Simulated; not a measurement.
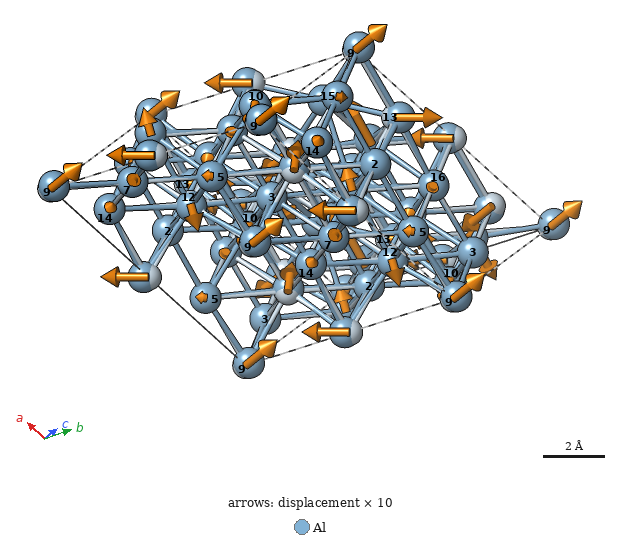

This is a relaxation of a defect cell of composition Al (started half-way along a vacancy jump, in the symmetry of that start). The starting structure is drawn faded, the final one solid; orange arrows show the displacements, magnified 10 times.

A ball-and-stick model of the conventional cell (2 times the calculation's cell), seen from a free direction. Lengths and directions refer to the drawn axes.

These are results of DFT PBEsol, scalar-relativistic, plane waves, PAW, not measurements. Set-up: plane-wave cutoff 420 eV; k-point mesh 4 × 4 × 4; occupations gaussian; smearing width 0.1 eV; no spin polarisation; atoms relaxed in a fixed cell; force threshold 0.02 eV/Å; at most 60 steps.

> What happened in the run?

The energy falls by 0.398 eV per cell of the calculation in 3 geometry steps. Largest force component: 0.83 eV/Å at the start, 0.0039 eV/Å at the end. The largest moves, 0.20 Å, are those of Al atoms. The cell doesn't change. Near-neighbour distances that change, for instance: Al–Al 2.839 → 3.030 Å, Al–Al 3.175 → 3.001 Å, Al–Al 2.459 → 2.621 Å, Al–Al 2.839 → 2.971 Å.

Limits of the set-up: the periodic images lie only 7.5 Å apart, so the values are limited by the cell's size.

The PBEsol relaxation behind this (19 atoms in its input) took 31 s on 4 threads of Arm Neoverse V1, with a peak memory of 0.92 GiB. The command was `dft run input.yaml --threads 4 --pin off --max-ram 9216MiB --backend cpu --events-out ev --progress --plain --runs-dir out`. The host was shared, so the time is rough. The program was a development build.
